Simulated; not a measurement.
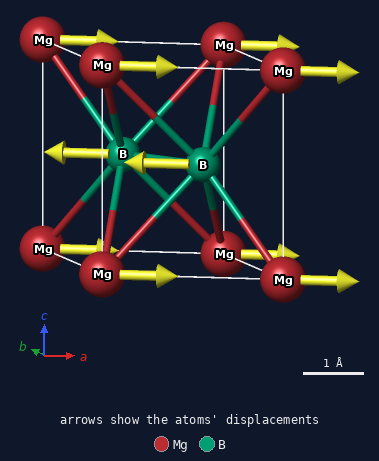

The lowest optical mode of crystalline MgB₂, space group P6/mmm (No. 191), at the zone centre. The yellow arrows give the relative displacements of the atoms. A ball-and-stick model of the cell of the calculation, seen slightly off an axis.

Theory: DFT PBE, scalar-relativistic, plane waves, PAW. (plane-wave cutoff 420 eV; k-point mesh 18 × 18 × 12; occupations fermi dirac; smearing width 0.15 eV; no spin polarisation)

The frequencies depend somewhat on the k-mesh and the smearing.

> Is the structure stable against all modes at this point?

Yes: this softest mode has a real frequency, and so have all others here. That speaks for this wave vector alone: the rest of the zone wasn't checked in this run. This is the E₁u mode (doubly degenerate; one member of the set is drawn) at 331 cm⁻¹, the lowest optical level, infrared-active by symmetry. The B sublattice moves against the Mg sublattice, along a; the kinetic energy is shared as B 53 %, Mg 47 %. The crystal is a metal, so free carriers screen the infrared response.

Run time: the PBE phonon run behind this needed 2.5 min of wall time on one thread of Intel Xeon at 2.5 GHz (Skylake/Cascade Lake), with a peak memory of 0.92 GiB. The host was shared with other jobs. The program was a development build.
